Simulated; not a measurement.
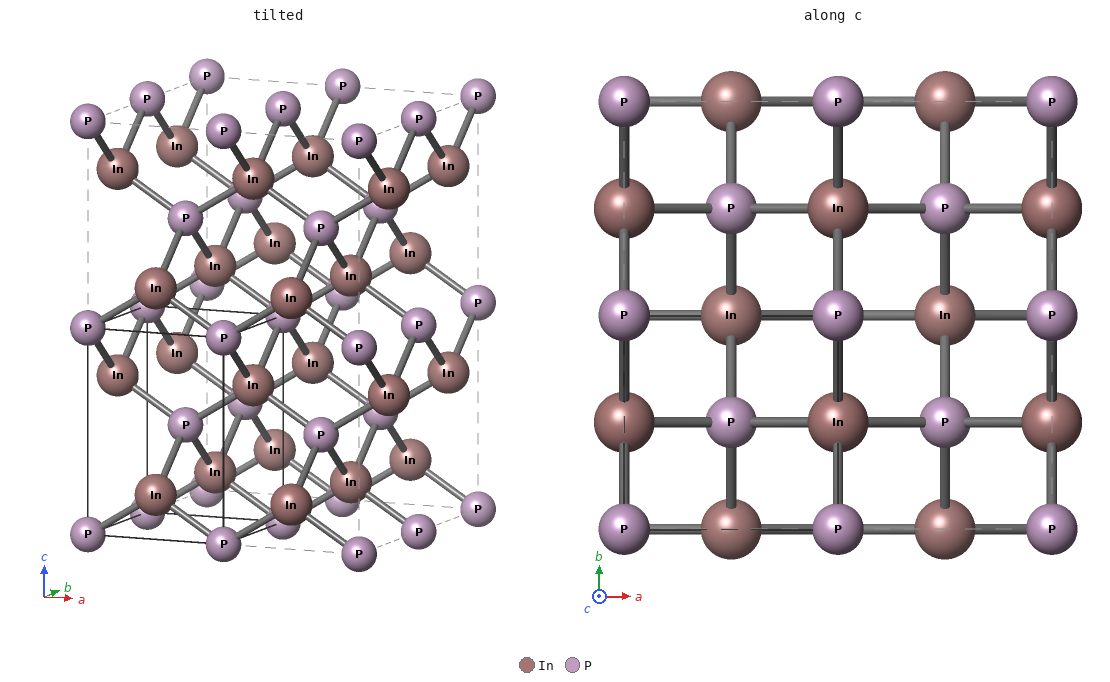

The image is a ball-and-stick drawing of a crystal, viewed slightly off an axis and along the c axis. 2×2×2 cells are drawn; the solid outline is the conventional unit cell. Cell: a = 4.144 Å, b = 4.144 Å, c = 5.861 Å, α = 90.00°, β = 90.00°, γ = 90.00°.

Notes on the structure:

The material is InP. Symmetry: Imm2 (No. 44), body-centred orthorhombic lattice. With Z = 2, the cell contains 2 In, 2 P. Each In atom has four P in a distorted tetrahedral arrangement at about 2.4 to 2.7 Å around it. P bonds to four In in a distorted tetrahedral arrangement at about 2.4 to 2.7 Å. The bonds build a three-dimensional framework.

It derives from a structure as deposited in the Crystallography Open Database. The cell was then strained or its atoms displaced on purpose. It went into a calculation with the program.

At this level of theory the run's own cell isn't at rest (force components up to 1.6 eV/Å), so its distances can differ from those at equilibrium, the more so the softer the solid.

The r2SCAN single point behind this (2 atoms in its input) took 31 s on one thread of Intel Xeon at 2.5 GHz (Skylake/Cascade Lake), with a peak memory of 0.56 GiB. The host was shared with other jobs. The program was a development build.
